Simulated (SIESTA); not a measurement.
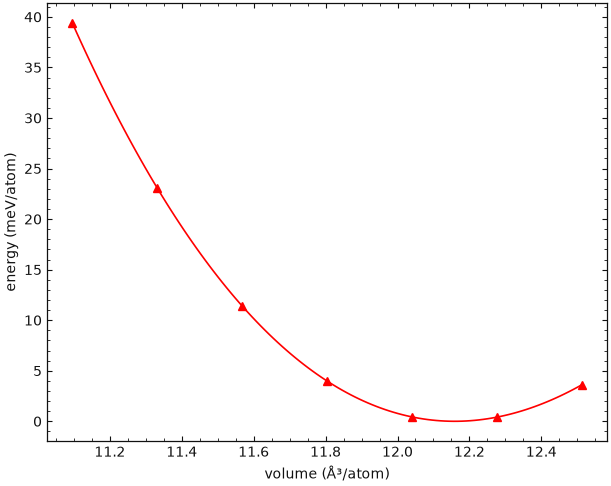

The plot gives the computed energy against volume for MgO, space group P6_3mc (No. 186).

Structure:
```xyz
4
Lattice="3.3078 0.0000 0.0000 -1.6539 2.8646 0.0000 0.0000 0.0000 4.9829" Properties=species:S:1:pos:R:3 pbc="T T T"
Mg    1.6539    0.9549    2.5022
Mg    0.0000    1.9098    0.0108
O     1.6539    0.9549    4.4968
O     0.0000    1.9098    2.0053
```

Method: DFT in numerical atomic orbitals with pseudopotentials, no spin polarisation; energies at scaled volumes of the given cell, shape and fractions fixed, counted from the fit's minimum, third-order Birch-Murnaghan fit (SIESTA 5.4.2). Level: PBEsol.

```tsv
setting	value
k mesh	9×9×6
occupations	Fermi–Dirac
smearing width	0.05 eV
potentials	PseudoDojo 0.4 standard, converted to PSML, two zetas on semicore shells
program settings	basis DZP, mesh cutoff 800 Ry
```

From this curve and the settings, what does the calculation give for the pressure at the same points?

The pressure falls from 12.85 GPa at volume 11.10 Å³/atom to −3.14 GPa at 12.51 Å³/atom, and changes sign near 12.16 Å³/atom.

| volume (Å³/atom) | pressure (GPa) |
| --- | --- |
| 11.10 | 12.85 |
| 11.33 | 9.49 |
| 11.57 | 6.45 |
| 11.80 | 3.68 |
| 12.04 | 1.15 |
| 12.28 | −1.11 |
| 12.51 | −3.14 |

Note: mulliken charges mean little with such far-reaching orbitals; the atomic fractions, and in a volume scan the shape, are frozen while scaling, which makes layered, chain and framework solids too stiff.

The PBEsol equation of state behind this (4 atoms in its input) needed 4.3 min (wall time) on one thread of Arm Neoverse V2. The host was shared, so the time is rough.
